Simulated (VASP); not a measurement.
## A series of single points on Co

System: Co (Fm-3m, 1 atom in the cell).
Method: Kohn-Sham DFT of a periodic cell, PBE, VASP PAW PBE potentials, recommended, spin-polarised (VASP 6.6.1).

The 7 runs differ only in the geometry, by an even scaling of the cell at fixed fractional positions. The structure derives from a Materials Project entry.

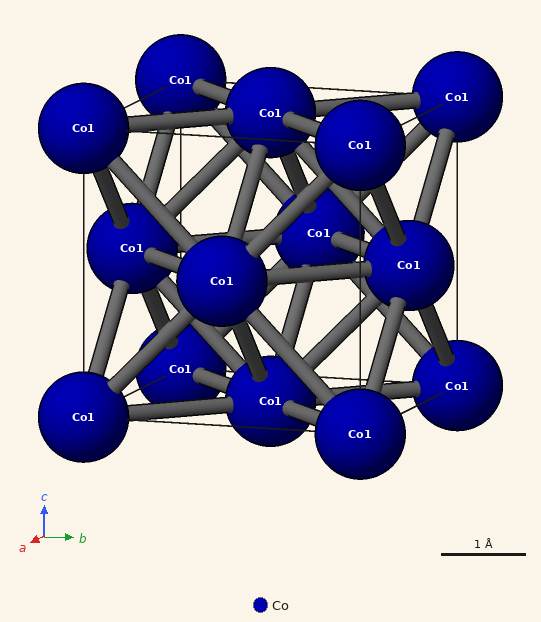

Figure 1. The structure of run 4 (ball-and-stick view of the cell 4 times as large as that of the calculation, set on its symmetry axes, seen slightly off an axis; atoms are numbered from 1 in the order of the input).

**INCAR of run 4**
```
SYSTEM = Co
PREC     = Accurate       ! precision mode
ENCUT    = 520            ! plane-wave cutoff, eV
EDIFF    = 1E-7           ! SCF threshold, eV
ISMEAR   = -1             ! smearing method
SIGMA    = 0.05           ! smearing width, eV
LREAL    = .FALSE.        ! projectors in reciprocal space
LASPH    = .TRUE.         ! aspherical terms in the spheres
NELM     = 100            ! most SCF steps
ALGO     = Normal         ! electronic algorithm
ISIF     = 2              ! what is computed and relaxed
LWAVE    = .FALSE.        ! write WAVECAR
LCHARG   = .TRUE.         ! write CHGCAR
ISPIN    = 2              ! spin polarisation
MAGMOM   = 2              ! initial moments
LORBIT   = 11             ! projections on sites
LMAXMIX  = 4              ! l up to which the mixer works
GGA      = PE             ! functional
LELF     = .TRUE.         ! ELF
LVHAR    = .TRUE.       
NBANDS   = 14             ! bands
```

**KPOINTS of run 4**
```
Automatic mesh
0
G
  13 13 13
  0 0 0
```

**POSCAR of run 4**
```
Co
1.0
    0.0000000000      1.7566572351      1.7566572351
    1.7566572351      0.0000000000      1.7566572351
    1.7566572351      1.7566572351      0.0000000000
Co
1
Direct
    0.0000000000      0.0000000000      0.0000000000
```

Command:
```bash
cat potpaw_PBE.64/Co/POTCAR > POTCAR
mpirun -np 1 vasp_std > vasp.out
```

Lattice vectors (Å) and fractional positions of run 4:
```
   0.000000    1.756657    1.756657
   1.756657    0.000000    1.756657
   1.756657    1.756657    0.000000
Co  0.000000  0.000000  0.000000
```

Run 6 has the same physical settings and fractional positions; its lattice vectors (Å) are:
```
   0.000000    1.779774    1.779774
   1.779774    0.000000    1.779774
   1.779774    1.779774    0.000000
```

**Results, with one run withheld**

| run | volume per atom (Å³) | free energy per atom, from the lowest run given (meV) | pressure (GPa) |
| --- | --- | --- | --- |
| 1 | 10.191 | 31.75 | 16.18 |
| 2 | 10.408 | 13.92 | 10.29 |
| 3 | 10.625 | 3.62 | 5.05 |
| 4 | 10.842 | 0.00 | 0.39 |
| 5 | 11.058 | 2.35 | −3.77 |
| 6 | 11.275 | ? | ? |
| 7 | 11.492 | 22.42 | −10.77 |

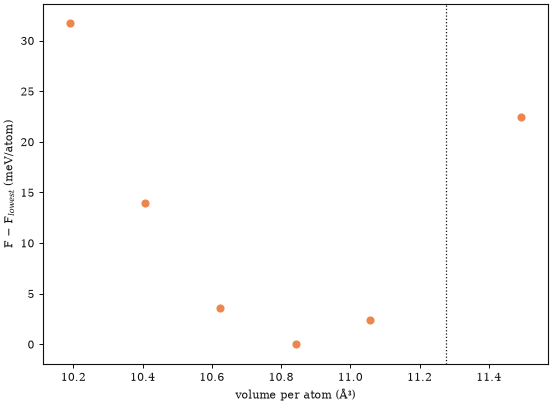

Figure 2. Free energy per atom of the runs given; the dotted line marks run 6.

What should run 6 give?

A cubic polynomial in V^(−2/3) (the Birch–Murnaghan form), fitted to the 6 runs given, misses them by at most 0.01 meV per atom. With x = V^(−2/3) − 0.20523 Å⁻², it reads F = 0.68768 + 1063.2 x + 4.0322e+05 x² + 7.4053e+05 x³ (meV per atom). At run 6 it gives 10.01 meV per atom, and the run itself gives 10.02. The slope of the fit gives a pressure −dF/dV of −7.48 GPa there, and the run prints −7.48 GPa. The fit has its minimum at 10.861 Å³ per atom, where V d²F/dV² gives 218 GPa: the bulk modulus at this level, since symmetry fixes the shape and the positions.

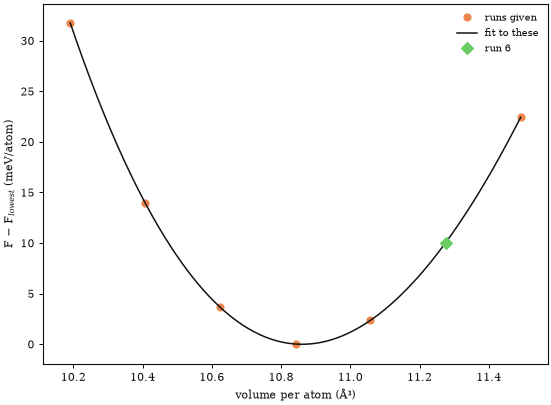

Figure 3. The fit and the withheld run.

**OSZICAR and lines of OUTCAR (run 6)**
```
N       E                     dE             d eps       ncg     rms          rms(c)
DAV:   1     0.282333510589E+02    0.28233E+02   -0.38231E+03  4932   0.756E+02
DAV:   2    -0.683501661733E+01   -0.35068E+02   -0.32655E+02  5124   0.148E+02
DAV:   3    -0.804533579208E+01   -0.12103E+01   -0.12042E+01  5894   0.289E+01
DAV:   4    -0.805388550005E+01   -0.85497E-02   -0.85482E-02  5786   0.224E+00
DAV:   5    -0.805402803044E+01   -0.14253E-03   -0.14252E-03  6188   0.272E-01    0.101E+01
DAV:   6    -0.725200502889E+01    0.80202E+00   -0.13411E+01  6512   0.403E+01    0.496E+00
DAV:   7    -0.703502479838E+01    0.21698E+00   -0.16797E+00  5812   0.130E+01    0.252E+00
DAV:   8    -0.702518026750E+01    0.98445E-02   -0.11700E-02  6104   0.740E-01    0.118E+00
DAV:   9    -0.701860094179E+01    0.65793E-02   -0.67276E-03  7236   0.566E-01    0.266E-01
DAV:  10    -0.701820952445E+01    0.39142E-03   -0.99418E-04  7016   0.190E-01    0.846E-02
DAV:  11    -0.701824494802E+01   -0.35424E-04   -0.14593E-05  5454   0.345E-02    0.410E-02
DAV:  12    -0.701824639194E+01   -0.14439E-05   -0.17830E-06  6460   0.102E-02    0.100E-02
DAV:  13    -0.701824681380E+01   -0.42187E-06   -0.86301E-07  6198   0.720E-03    0.267E-03
DAV:  14    -0.701824698449E+01   -0.17069E-06   -0.84674E-09  3774   0.695E-04    0.359E-04
DAV:  15    -0.701824695691E+01    0.27586E-07   -0.46268E-09  2934   0.538E-04
   1 F= -.70182470E+01 E0= -.70137735E+01  d E =-.894682E-02  mag=     1.6391
[... from OUTCAR:]
  free energy    TOTEN  =        -7.01824696 eV
  energy without entropy =       -7.00930014  energy(sigma->0) =       -7.01377355
 E-fermi :   9.8284     XC(G=0): -13.1799     alpha+bet :-17.0590
  free  energy   TOTEN  =        -7.0182469569 eV
  energy  without entropy=       -7.0093001376  energy(sigma->0) =       -7.01377355
```

Wall-clock times: PBE equation of state (6 runs), 37 to 62 s each; PBE single point, 52 s. They ran on one MPI rank of AMD EPYC 7R43 (Zen 3). Each time covers all that its run computed. The hosts were shared, so the times are rough.
